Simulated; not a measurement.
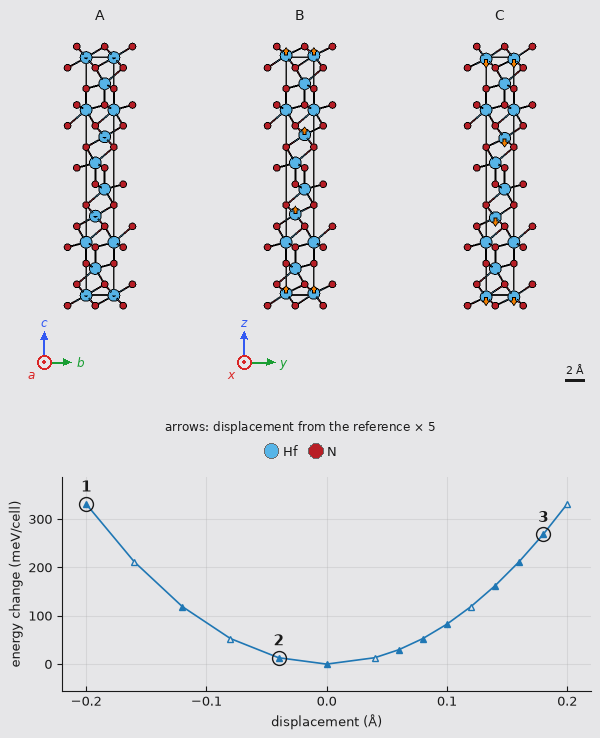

A crystal of Hf₃N₄ (R-3m): a Hf atom (one in each cell of 7 atoms) is moved along Cartesian [0 0 1], all else fixed. The frames are shuffled; the numbered points of the plot belong to them. Hollow markers are points alike by symmetry, not computed again. Style: ball-and-stick. Shown: the conventional cell (3 times the calculation's cell), along the a axis. Orange arrows: displacements from the reference. Lengths and directions refer to the drawn axes.

All numbers below come from DFT PBEsol, scalar-relativistic, plane waves, PAW. Set-up: plane-wave cutoff 420 eV; k-point mesh 12 × 12 × 12; occupations gaussian; smearing width 0.05 eV; no spin polarisation. Energies (free energies at the smearing named) are counted from the cell as listed in its source, which wasn't relaxed.

Q: Match the frames to the points.

A: Point 1 is frame C (the displacement −0.20 Å, 331 meV/cell); 2 is frame A (the displacement −0.04 Å, 13 meV/cell); 3 is frame B (the displacement 0.18 Å, 268 meV/cell). Of the computed points the lowest is at the displacement 0.00 Å, 0 meV/cell. The end points stand at 331 meV/cell (−0.20 Å) and 331 meV/cell (0.20 Å). A fit over the points gives a curvature at zero of about 17 eV/Å². The well is symmetric. The distortion takes the space group from R-3m to R3m.

Timing: 10 of the runs behind this (PBEsol single point; inputs of 7 atoms) took 18 to 31 s of wall time each (median 21 s), on 2 threads of Intel Xeon 6975P-C (Granite Rapids). Launch command: `dft run input.yaml --threads 2 --pin off --max-ram 5120MiB --backend cpu --events-out ev --progress --plain --runs-dir out`. The hosts were shared, and the program was a development build.
